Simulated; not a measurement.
System: TiMo.

```
CELL_PARAMETERS angstrom
3.22908 0.00000 0.00000
0.00000 4.78297 0.00000
0.00000 0.00000 4.30666
ATOMIC_POSITIONS crystal
Mo 0.00000 0.00000 0.00000
Mo 0.50000 0.50000 0.00000
Ti 0.00000 0.50000 0.50000
Ti 0.50000 0.00000 0.50000
```

Space group Cmmm; a cell that goes back to a database of computed crystals (as listed there, or changed since), not necessarily the ambient phase; computed pressure about −7 GPa in this cell.

Computed with Kohn-Sham DFT of a periodic cell, PBE, built-in PAW.

> What will maps of the valence pseudo-density and electron localisation function show?

Ti–Mo (2.69 Å): ρ is about 0.32 e/Å³ halfway; the ELF is about 0.30 at the midpoint; no shared electron pair shows on this line.

> Does the calculation give a band gap?

It is metallic or semimetallic at this level of theory: no gap opens.

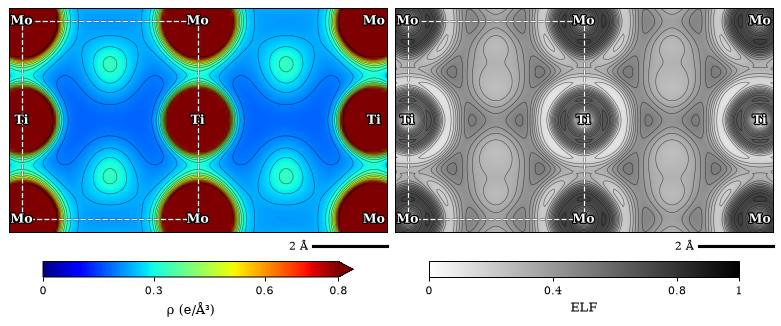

Computed valence pseudo-density and electron localisation function on the (101) plane of the conventional cell, in this order. 

In a PAW calculation such maps are meaningful between the atoms, not at the nuclei.

Cost: a run of the PBE single point behind this (2 atoms in its input) took 3.4 s of wall time on one thread of Intel Xeon at 2.3 GHz, with a peak memory of 0.39 GiB. The host was shared, so the time is rough. The program was a development build.
